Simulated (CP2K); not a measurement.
```yaml
crystal:
  lattice:
    - [4.04733, 0.00000, 0.00000]
    - [-2.02366, 3.50509, 0.00000]
    - [0.00000, 0.00000, 18.05206]
  atoms:
    - { symbol: In, position: [0.00000, 0.00000, 0.07739] }
    - { symbol: In, position: [0.00000, 0.00000, 0.92261] }
    - { symbol: In, position: [0.66667, 0.33333, 0.42261] }
    - { symbol: In, position: [0.66667, 0.33333, 0.57739] }
    - { symbol: Se, position: [0.00000, 0.00000, 0.35298] }
    - { symbol: Se, position: [0.00000, 0.00000, 0.64702] }
    - { symbol: Se, position: [0.33333, 0.66667, 0.14700] }
    - { symbol: Se, position: [0.33333, 0.66667, 0.85300] }
```

Space group P-6m2; a structure from a database of computed crystals, not necessarily the ambient phase.

Level of theory: CP2K, Kohn-Sham DFT of a periodic cell, PBEsol, GTH-PBE with UZH-TZVP basis.

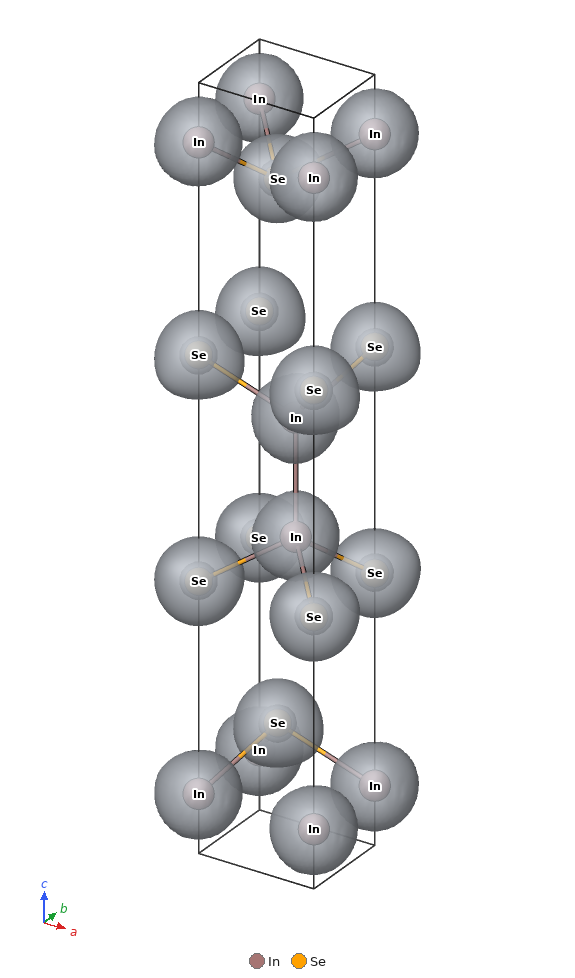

InSe. Isosurface of the valence charge density (pseudo) at 0.5 e/Å³ (grey), seen slightly off an axis. Sticks mark near contacts.

In a pseudopotential calculation such maps are meaningful between the atoms, not at the nuclei.

**How is the density connected at this value?**

At this value the density breaks into separate islands; it holds about 65 % of the electrons treated as valence. It bridges none of the near contacts. It is pinched off along the sampled In–Se (2.65 Å) and In–In (2.79 Å) contacts. On the grid the lowest density along these lines, outside the cores, is 0.38 e/Å³ (In–Se, 2.65 Å) and 0.33 e/Å³ (In–In, 2.79 Å).

**Does the calculation give a band gap?**

It is gapped, with a Kohn–Sham gap of 0.58 eV on the k-point mesh, an upper bound to the gap of this method.

The PBEsol single point behind this (8 atoms in its input) took 45 s of wall time on 3 MPI ranks of Arm Neoverse V2. Launch command: `OMP_NUM_THREADS=1 mpirun -n 3 cp2k.psmp -i inse_scf.inp -o inse_scf.out`. The host was shared with other jobs.
